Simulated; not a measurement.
Geometry relaxation, with input and output: MoS₂

MoS₂ (P-6m2, 3 atoms in the cell), computed with DFT PBE+D3(BJ), scalar-relativistic, plane waves, PAW, no spin polarisation.

The structure derives from a Materials Project entry.

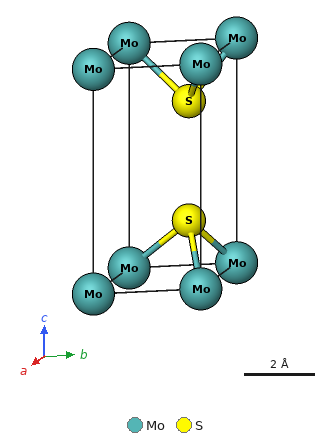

Fig. 1: The starting structure (ball-and-stick view of the cell of the calculation, seen slightly off an axis). Near neighbours in the crystal (not all of them lie inside the picture): Mo has 6 S at 2.40 Å; S has 3 Mo at 2.40 Å.

The input:
```yaml
crystal:
  lattice:
    - [3.1483971521, 0.0, 0.0]
    - [-1.5741985761, 2.726591915, 0.0]
    - [0.0, 0.0, 6.685047648]
  atoms:
    - { symbol: Mo, position: [0.0, 0.0, 0.0] }
    - { symbol: S, position: [0.3333333333, 0.6666666667, 0.2344789562] }
    - { symbol: S, position: [0.3333333333, 0.6666666667, 0.7655210438] }
basis:
  ecutwfc: 420
kpoints:
  mp_grid: { grid: [12, 12, 4] }
hamiltonian:
  xc: pbe
  dispersion: d3bj
scf:
  occupations: { method: gaussian, width: 0.02 }
output:
  forces: true
  stress: true
  eigenvalues: true
  write_density: true
  write_potential: true
  elf: true
  volumetric_format: npy
relax:
  adjacent_minimum: "off"
  f_tol: 0.005
  max_steps: 80
  cell: { stress_tol: 0.05 }
```

Hardware: 1 thread of AMD EPYC (Zen 5), 32 GiB of memory available, shared host.

Launch command:
```bash
dft run input.yaml --threads 1 --pin off --max-ram 2560MiB --backend cpu --events-out ev --progress --plain --runs-dir out
```

Output:
```
Engine: dft, x86_64-unknown-linux-gnu
Pseudopotentials: kind: paw
Pseudopotential: Mo, paw, valence charge 14, recommended cutoff 420 eV (normal), Mo.paw
Pseudopotential: S, paw, valence charge 6, recommended cutoff 420 eV (normal), S.paw
Functional definition: PBE
  parameter kappa = 0.804
  parameter beta = 0.06672455060314922
  exchange = pbe_x(kappa = kappa, mu = beta*pi^2/3)
  correlation = pbe_c(beta = beta)
Crystal: 3 atoms, lattice volume = 57.387 Å³
Basis set: ecut = 420 eV, 1127 PW (Γ), exchange–correlation on 48×48×90 points (8 copies of the dense FFT grid, shifted against one another)
Bands: 17, of which v1, the nominal top of the filled ones, is band 13 counted from 1 (12 counted from 0)
Symmetry: 12 space group operations
Space group: P-6m2 (ITA 187), of the structure as read, at distance tolerance 3.9e-5 Å
k-points: 57 of 576 (time reversal used)
Non-local potential: Mo, projectors of the file, l = 0: 3, l = 1: 2, l = 2: 2, l = 3: 1
Non-local potential: S, projectors of the file, l = 0: 2, l = 1: 2, l = 2: 2
PAW form: soft (Blöchl's): semilocal exchange-correlation on the pseudo side does not see the compensation charge
PAW one-centre angular grid: Mo, 590 points (default); XC on 64 Gauss nodes
PAW one-centre angular grid: S, 110 points (default); XC on 64 Gauss nodes
Initial density: superposition of atomic densities (neutral atoms: chi_scale 0, normalization atom), corrected by the library's trained network
Initial wavefunctions: pseudopotential atomic-orbital guess
Functional: x = pbe(κ = 0.804, μ = 0.2195149727645171), c = pbe(β = 0.06672455060314922)
SCF iter   1: F=—  HF=-6763.946189 eV  |F-HF|=—  |Δ(HF+E_count)|=         —  Δρ=5.38e-3  dr2=7.55e-3  ethr=1.77e-3  ⟨swp⟩=6.2  Hψ=5400  notcnv=0
preconditioner: auto → none  [insulator: Δε(μ)=1.237 eV  Ē_g=8.149 eV  σ=0.020 eV  W_gap=1.00  n_scr=10 (ndim 8)  ℏωp=20.8 eV  f_vac=0.092  D(μ)=0.00/eV (n_scr^D=0)  ε∞_Penn≈7.5]
SCF iter   2: F=—  HF=-6763.953266 eV  |F-HF|=—  |Δ(HF+E_count)|=   7.08e-3  Δρ=4.22e-3  dr2=2.01e-2  ethr=2.91e-5  ⟨swp⟩=3.0  Hψ=2283  notcnv=0
SCF iter   3: F=—  HF=-6763.952337 eV  |F-HF|=—  |Δ(HF+E_count)|=   9.29e-4  Δρ=2.74e-3  dr2=6.15e-3  ethr=2.91e-5  ⟨swp⟩=2.9  Hψ=1697  notcnv=0
SCF iter   4: F=—  HF=-6763.952952 eV  |F-HF|=—  |Δ(HF+E_count)|=   6.15e-4  Δρ=9.78e-4  dr2=6.29e-4  ethr=2.37e-5  ⟨swp⟩=2.0  Hψ=1162  notcnv=0
SCF iter   5: F=—  HF=-6763.953140 eV  |F-HF|=—  |Δ(HF+E_count)|=   1.88e-4  Δρ=1.95e-4  dr2=1.52e-5  ethr=2.42e-6  ⟨swp⟩=2.1  Hψ=1229  notcnv=0
SCF iter   6: F=—  HF=-6763.953145 eV  |F-HF|=—  |Δ(HF+E_count)|=   4.72e-6  Δρ=2.94e-5  dr2=4.18e-7  ethr=5.83e-8  ⟨swp⟩=2.1  Hψ=1443  notcnv=0
SCF iter   7: F=-6763.953145 eV  HF=-6763.953145 eV  |F-HF|=2.42e-8  |Δ(HF+E_count)|=   5.13e-7  Δρ=4.33e-6  dr2=3.94e-9  ethr=3.85e-10  ⟨swp⟩=11.6  Hψ=7637  notcnv=0
SCF 1 converged in 7 iterations: F = -6763.953145 eV  dr2 = 3.94e-9
  greatest PAW one-centre occupation: 0.998 electrons in one spin orbital (limit 2), on the Mo atom at site 0 (counted from 0), in its partial waves of l = 0
relax step   1: F+E_penalty+E_count = -6763.95314515 eV  Δ(F+E_penalty+E_count) = +0.000e0 eV  max|allowed force component| = 5.932e-3 eV/Å  Δτ_max = 0.0000 Å  P = -0.021 GPa  Ω = 57.387 Å³  (7 SCF iters, dr2 threshold 1.00e-7 eV, accepted)
Crystal: 3 atoms, lattice volume = 57.089 Å³
Basis set: ecut = 420 eV, 1115 PW (Γ), exchange–correlation on 48×48×90 points (8 copies of the dense FFT grid, shifted against one another)
Initial density: handed on by an earlier stage of this run
Initial wavefunctions: those handed on with the density
iter 1 solved again at ethr=2.01e-6 eV; its pass at ethr=3.10e-3 eV (dr2=5.23e-4 eV) is discarded
SCF iter   1: F=—  HF=-6763.953519 eV  |F-HF|=—  |Δ(HF+E_count)|=         —  Δρ=8.41e-4  dr2=4.05e-4  ethr=2.01e-6  ⟨swp⟩=3.0  Hψ=6237  notcnv=0
preconditioner: auto → none  [insulator: Δε(μ)=1.201 eV  Ē_g=8.160 eV  σ=0.020 eV  W_gap=1.00  n_scr=10 (ndim 8)  ℏωp=20.9 eV  f_vac=0.087  D(μ)=0.00/eV (n_scr^D=0)  ε∞_Penn≈7.5]
SCF iter   2: F=—  HF=-6763.953546 eV  |F-HF|=—  |Δ(HF+E_count)|=   2.70e-5  Δρ=7.11e-4  dr2=7.02e-4  ethr=1.56e-6  ⟨swp⟩=2.0  Hψ=1475  notcnv=0
SCF iter   3: F=—  HF=-6763.953479 eV  |F-HF|=—  |Δ(HF+E_count)|=   6.72e-5  Δρ=4.35e-4  dr2=2.27e-4  ethr=1.56e-6  ⟨swp⟩=2.1  Hψ=1348  notcnv=0
SCF iter   4: F=—  HF=-6763.953456 eV  |F-HF|=—  |Δ(HF+E_count)|=   2.28e-5  Δρ=1.98e-4  dr2=2.90e-5  ethr=8.72e-7  ⟨swp⟩=1.0  Hψ=969  notcnv=0
SCF iter   5: F=—  HF=-6763.953446 eV  |F-HF|=—  |Δ(HF+E_count)|=   9.68e-6  Δρ=4.39e-5  dr2=1.13e-6  ethr=1.11e-7  ⟨swp⟩=1.2  Hψ=979  notcnv=0
SCF iter   6: F=-6763.953447 eV  HF=-6763.953447 eV  |F-HF|=2.29e-9  |Δ(HF+E_count)|=   1.87e-7  Δρ=4.94e-6  dr2=9.34e-9  ethr=4.25e-10  ⟨swp⟩=8.1  Hψ=6911  notcnv=0
SCF 2 converged in 6 iterations: F = -6763.953447 eV  dr2 = 9.34e-9
relax step   2: F+E_penalty+E_count = -6763.95344661 eV  Δ(F+E_penalty+E_count) = -3.015e-4 eV  max|allowed force component| = 9.506e-3 eV/Å  Δτ_max = 0.0092 Å  P = -0.053 GPa  Ω = 57.089 Å³  energy of the carried Pulay correction = +3.196e-5 eV  (6 SCF iters, dr2 threshold 1.10e-7 eV, accepted)
Crystal: 3 atoms, lattice volume = 57.113 Å³
iter 1 solved again at ethr=2.33e-8 eV; its pass at ethr=3.10e-3 eV (dr2=6.05e-6 eV) is discarded
SCF iter   1: F=—  HF=-6763.953464 eV  |F-HF|=—  |Δ(HF+E_count)|=         —  Δρ=9.56e-5  dr2=5.25e-6  ethr=2.33e-8  ⟨swp⟩=2.9  Hψ=5874  notcnv=0
preconditioner: auto → none  [insulator: Δε(μ)=1.207 eV  Ē_g=8.158 eV  σ=0.020 eV  W_gap=1.00  n_scr=10 (ndim 8)  ℏωp=20.8 eV  f_vac=0.089  D(μ)=0.00/eV (n_scr^D=0)  ε∞_Penn≈7.5]
SCF iter   2: F=—  HF=-6763.953452 eV  |F-HF|=—  |Δ(HF+E_count)|=   1.17e-5  Δρ=8.06e-5  dr2=9.36e-6  ethr=2.02e-8  ⟨swp⟩=2.0  Hψ=1477  notcnv=0
SCF iter   3: F=—  HF=-6763.953451 eV  |F-HF|=—  |Δ(HF+E_count)|=   6.31e-7  Δρ=5.62e-5  dr2=5.06e-6  ethr=2.02e-8  ⟨swp⟩=2.0  Hψ=1367  notcnv=0
SCF iter   4: F=—  HF=-6763.953451 eV  |F-HF|=—  |Δ(HF+E_count)|=   5.55e-7  Δρ=2.67e-5  dr2=8.33e-7  ethr=1.95e-8  ⟨swp⟩=1.0  Hψ=969  notcnv=0
SCF iter   5: F=—  HF=-6763.953451 eV  |F-HF|=—  |Δ(HF+E_count)|=   9.30e-8  Δρ=6.44e-6  dr2=4.46e-8  ethr=3.20e-9  ⟨swp⟩=1.2  Hψ=980  notcnv=0
SCF iter   6: F=-6763.953451 eV  HF=-6763.953451 eV  |F-HF|=1.04e-10  |Δ(HF+E_count)|=   1.34e-9  Δρ=7.39e-7  dr2=3.18e-10  ethr=2.92e-11  ⟨swp⟩=6.9  Hψ=6052  notcnv=0
SCF 3 converged in 6 iterations: F = -6763.953451 eV  dr2 = 3.18e-10
relax step   3: F+E_penalty+E_count = -6763.95345063 eV  Δ(F+E_penalty+E_count) = -4.023e-6 eV  max|allowed force component| = 1.240e-3 eV/Å  Δτ_max = 0.0012 Å  P = -0.007 GPa  Ω = 57.113 Å³  energy of the carried Pulay correction = +2.931e-5 eV  (6 SCF iters, dr2 threshold 7.60e-9 eV, accepted)
Initial wavefunctions: pseudopotential atomic-orbital guess (no wavefunctions were taken with the density)
iter 1 solved again at ethr=3.41e-7 eV; its pass at ethr=3.10e-3 eV (dr2=8.86e-5 eV) is discarded
SCF iter   1: F=—  HF=-6763.953432 eV  |F-HF|=—  |Δ(HF+E_count)|=         —  Δρ=9.19e-6  dr2=7.86e-9  ethr=3.41e-7  ⟨swp⟩=3.6  Hψ=8500  notcnv=0
eigensolver tolerance schedule: the retry pair's looser diagonalisation over-reported the residual by 11271.01 of it (diagonalisation noise at an unbounded share of the residual, at the tolerance the schedule requests for it); recorded, not acted on — ethr = c·dr2/N_el stays at c = 1.0e-1
SCF iter   2: F=—  HF=-6763.953420 eV  |F-HF|=—  |Δ(HF+E_count)|=   1.22e-5  Δρ=4.70e-6  dr2=6.21e-9  ethr=3.02e-11  ⟨swp⟩=3.3  Hψ=2299  notcnv=0
SCF iter   3: F=—  HF=-6763.953420 eV  |F-HF|=—  |Δ(HF+E_count)|=   4.31e-9  Δρ=4.31e-6  dr2=2.56e-8  ethr=2.39e-11  ⟨swp⟩=2.9  Hψ=1885  notcnv=0  recentre
SCF iter   4: F=—  HF=-6763.953420 eV  |F-HF|=—  |Δ(HF+E_count)|=   3.17e-9  Δρ=1.08e-6  dr2=1.21e-10  ethr=2.39e-11  ⟨swp⟩=2.0  Hψ=1335  notcnv=0
SCF iter   5: F=-6763.953420 eV  HF=-6763.953420 eV  |F-HF|=2.46e-11  |Δ(HF+E_count)|=  2.13e-10  Δρ=2.32e-7  dr2=9.10e-12  ethr=1.00e-12  ⟨swp⟩=5.3  Hψ=5201  notcnv=0
SCF 4 converged in 5 iterations: F = -6763.953420 eV  dr2 = 9.10e-12
relax step   4: F+E_penalty+E_count = -6763.95341961 eV  Δ(F+E_penalty+E_count) = +3.102e-5 eV  max|allowed force component| = 1.248e-3 eV/Å  Δτ_max = 0.0000 Å  P = -0.007 GPa  Ω = 57.113 Å³  stress off target by 1.38e-2 GPa  SCF on the basis re-selected at this cell (its energy is not comparable with the rows above)  (5 SCF iters)
```

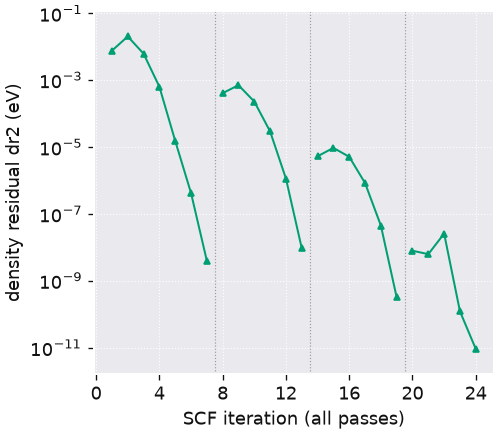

Fig. 2: Convergence of the self-consistent field: density residual dr2 against the SCF iteration. The dotted lines part the SCF passes of the relaxation: geometry steps, rejected trials and re-solves on a re-selected basis. The passes take 7, 6, 6 and 5 iterations.

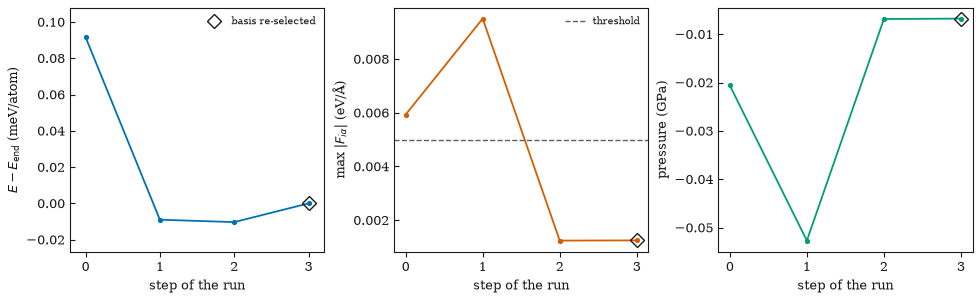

Fig. 3: Progress of the relaxation, step by step (the first geometry is step 0 here and step 1 in the log).

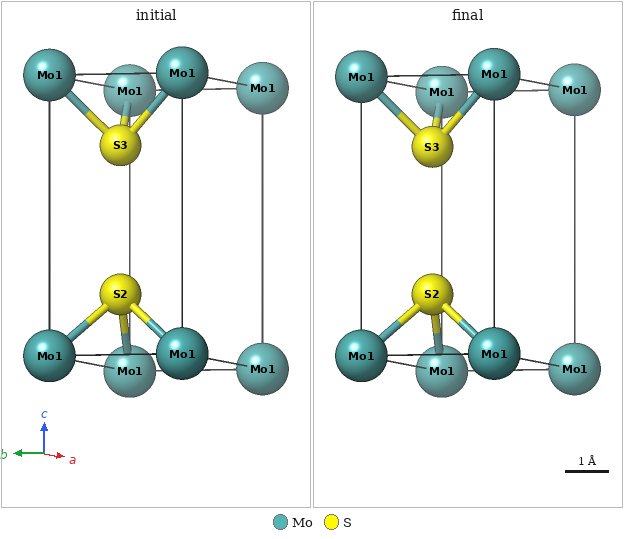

Fig. 4: Before (left) and after (right) the relaxation, at one scale (ball-and-stick view of the cell of the calculation, seen at an oblique angle). Over 2 geometry steps the energy falls by 0.1 meV per atom. Largest force component: 0.0059 eV/Å at the start, 0.0012 eV/Å at the end. Pressure: −0.02 GPa at the start and −0.01 GPa at the end. The largest moves relative to the cell, 0.008 Å, are those of S2 and S3. Mo stays in place. The volume changes by −0.5 %, with a = b 3.148 → 3.150 Å (0.0 %), c 6.685 → 6.648 Å (−0.6 %). The space group stays P-6m2 (No. 187). A last SCF at the same geometry on a re-selected plane-wave basis shifts the energy by +0.0 meV per atom. (Atoms are counted from 1 in the order of the input.)

```
basis re-selected at this cell: Δ(F+E_penalty+E_count) = +3.102e-5 eV, ΔP = +0.000 GPa vs the last step (what re-selecting the basis moved, of the pressure what is left beyond the Pulay correction that the steps carried, after the strain that the cell walked since its last selection, with what the two solves' SCF thresholds leave and, on support functions, any second-order correction that the steps lacked; it is no measure of the basis error at this ecutwfc). This SCF's stress stands 1.38e-2 GPa from its target on what of the cell is left free (relax.cell.stress_tol is 5.00e-2 GPa) and its largest allowed force component is 1.25e-3 eV/Å (relax.f_tol is 5.00e-3 eV/Å): within both
SCF converged after 5 iterations
Free energy (F): -6763.953420 eV
Harris-Foulkes:  -6763.953420 eV  (|F-HF|=2.46e-11)
Internal energy: -6763.953420 eV  (E = F + TS)
E sigma→0 (E₀):  -6763.953420 eV
Fermi energy:    10.279866 eV
--- Per-component energies (eV) ---
  E_band       = -181.908544
  E_kinetic    = 656.896488
  E_local      = -2315.234681  (includes V_loc(G=0)·N_el)
  E_nonlocal   = 199.242435
  E_hartree    = 918.008491
  E_xc         = -378.832812
  E_vxc        = -405.426838  (∫ρ·V_xc dr)
  E_paw        = -4401.582666  (= ΣΔE_a)
  E_vpaw       = -153.402916  (= ΣTr[D̂ρ^β])
  E_aug_tail   = 0.000039  (compensation charges beyond the density's cutoff)
  E_ewald      = -1441.257829
  E_disp       = -1.192884  (pairwise vdW)
  E_smearing   = -0.000000  (= −TS)
  E_closure    = 0.000000  (closes the sum)
  Σ components = -6763.953420   (vs F -6763.953420, Δ=0.00e0)
--- Forces (eV/Å), atoms counted from 1 ---
  atom   1  Mo    -0.00000000     0.00000000    -0.00000000
  atom   2  S     -0.00000000     0.00000000     0.00124798
  atom   3  S     -0.00000000     0.00000000    -0.00124798
  max |Σ_I F_I| component: 4.97e-17 eV/Å
--- Stress (GPa, compression-positive) ---
       -0.013757       0.000000      -0.000000
        0.000000      -0.013757       0.000000
       -0.000000       0.000000       0.007165
  P = ⅓ Tr σ = -0.0068 GPa (-0.068 kbar)
--- Band table (eV; the first three rows and the last of 57) ---
  k-point 0: bands = ["-51.5861", "-25.7494", "-25.5001", "-25.5001", "-5.0134", "-3.5505", "3.2324", "6.6581", "6.6581", "7.7996", "7.7996", "8.1858", "8.7421", "12.1206", "12.1206", "12.2747", "12.2747"]
  k-point 1: bands = ["-51.5861", "-25.7494", "-25.5000", "-25.5000", "-4.9610", "-3.6438", "3.4910", "6.6627", "6.6627", "7.2828", "7.7904", "7.7904", "9.3802", "12.0794", "12.0794", "12.3297", "12.3297"]
  k-point 2: bands = ["-51.5861", "-25.7494", "-25.5000", "-25.5000", "-4.9013", "-3.7432", "3.8068", "6.6623", "6.6674", "6.6674", "7.7811", "7.7811", "9.6768", "12.0511", "12.0511", "12.3717", "12.3717"]
  k-point 56: bands = ["-51.5377", "-25.8106", "-25.7639", "-25.6546", "-2.7278", "-2.6531", "3.6986", "4.6209", "5.1540", "5.9395", "6.2003", "6.6229", "9.2770", "11.0350", "11.9821", "13.1475", "14.0642"]
--- Relaxed structure (3 steps of the walk, 3 accepted, 1 SCFs on fresh bases) ---
  F+E_penalty+E_count = -6763.95341961 eV   max|allowed force component| = 1.248e-3 eV/Å   (the final SCF, on the basis selected at the relaxed cell)
  cell:  # Å, volume = 57.1132 Å³
    - [3.149723997012832, 2.8879678801793066e-11, 0.0]
    - [-1.5748619985314267, 2.727740996308134, 0.0]
    - [0.0, 0.0, 6.647542660166283]
  atoms:
    - { symbol: Mo, position: [-6.162975822039155e-33, -2.8783559898885975e-17, 0.0] }
    - { symbol: S, position: [0.3333333333333333, 0.6666666666666666, 0.2356692374101117] }
    - { symbol: S, position: [0.3333333333333333, 0.6666666666666666, 0.7643307625898883] }
```

Trajectory as extended XYZ (Å, eV, eV/Å), 4 frames, from step=1 to step=4:
```
3
Lattice="3.1484 0.0000 0.0000 -1.5742 2.7266 0.0000 0.0000 0.0000 6.6850" Properties=species:S:1:pos:R:3:forces:R:3 step=1 energy=-6763.95315 pressure_GPa=-0.02
Mo    0.0000    0.0000    0.0000    0.0000   0.0000   0.0000
S     0.0000    1.8177    1.5675    0.0000   0.0000   0.0059
S     0.0000    1.8177    5.1175    0.0000   0.0000  -0.0059
3
Lattice="3.1498 0.0000 0.0000 -1.5749 2.7278 0.0000 0.0000 0.0000 6.6442" Properties=species:S:1:pos:R:3:forces:R:3 step=2 energy=-6763.95345 pressure_GPa=-0.05
Mo    0.0000    0.0000    0.0000    0.0000   0.0000   0.0000
S     0.0000    1.8186    1.5671    0.0000   0.0000  -0.0095
S     0.0000    1.8186    5.0771    0.0000   0.0000   0.0095
3
Lattice="3.1497 0.0000 0.0000 -1.5749 2.7277 0.0000 0.0000 0.0000 6.6475" Properties=species:S:1:pos:R:3:forces:R:3 step=3 energy=-6763.95345 pressure_GPa=-0.01
Mo    0.0000    0.0000    0.0000    0.0000   0.0000   0.0000
S     0.0000    1.8185    1.5666    0.0000   0.0000   0.0012
S     0.0000    1.8185    5.0809    0.0000   0.0000  -0.0012
3
Lattice="3.1497 0.0000 0.0000 -1.5749 2.7277 0.0000 0.0000 0.0000 6.6475" Properties=species:S:1:pos:R:3:forces:R:3 step=4 energy=-6763.95342 pressure_GPa=-0.01
Mo    0.0000    0.0000    0.0000    0.0000   0.0000   0.0000
S     0.0000    1.8185    1.5666    0.0000   0.0000   0.0012
S     0.0000    1.8185    5.0809    0.0000   0.0000  -0.0012
```

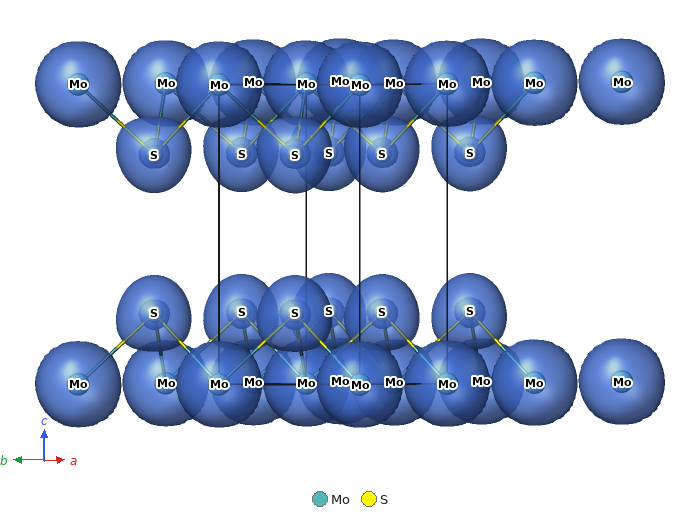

Fig. 5: Isosurface of the valence electron density at 0.8 e/Å³ (blue), seen at an oblique angle. Sticks mark near contacts. The outline is the cell set on symmetry axes. At this value the density breaks into separate islands; it holds about 55 % of the electrons treated as valence (semicore included). It is pinched off along the Mo–S (2.40 Å) contacts. On the grid the lowest density along these lines, outside the cores, is 0.61 e/Å³ (Mo–S, 2.40 Å). The fields are those of the smooth PAW valence density.

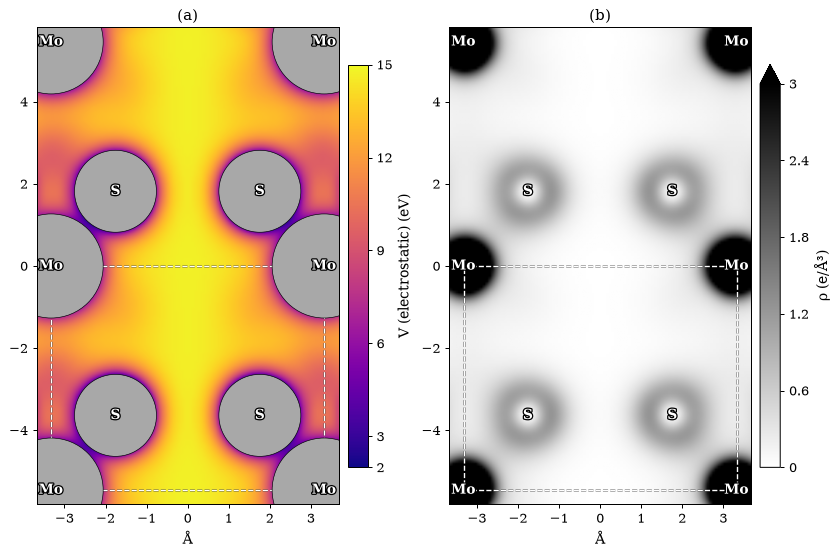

Fig. 6: (a) electrostatic potential (local pseudopotential plus Hartree) felt by an electron; (b) valence charge density (pseudo) on the (110) plane of the conventional cell. Grey discs, where drawn, cover atomic cores. The section cuts through Mo and S sites. Mo–S (2.40 Å): ρ at the midpoint is about 0.61 e/Å³. Away from the nuclei the density in this plane falls to 0.007 e/Å³ at its lowest. Outside the cores the potential energy rises away from the atoms and is highest about 2.5 Å from the nearest atoms; outside the discs it spans about 12 eV, and its zero is arbitrary.

Summary:

```json
{"quantity": "outcome", "value": "converged"}
{"quantity": "space group (tolerance 0.01 Å)", "value": "P-6m2 (187)"}
{"quantity": "electrons treated", "value": "26"}
{"quantity": "free energy", "value": "−6763.9534 eV"}
{"quantity": "Fermi energy", "value": "10.280 eV"}
{"quantity": "gap on the k-point mesh", "value": "1.21 eV"}
{"quantity": "pressure", "value": "−0.01 GPa"}
{"quantity": "final volume", "value": "57.11 Å³"}
{"quantity": "largest force (length of the vector) at the end", "value": "0.001 eV/Å"}
{"quantity": "final cell", "value": "a = 3.150 Å, b = 3.150 Å, c = 6.648 Å, α = 90.00°, β = 90.00°, γ = 120.00°"}
{"quantity": "wall time", "value": "6.8 s"}
{"quantity": "peak memory", "value": "0.45 GiB"}
```
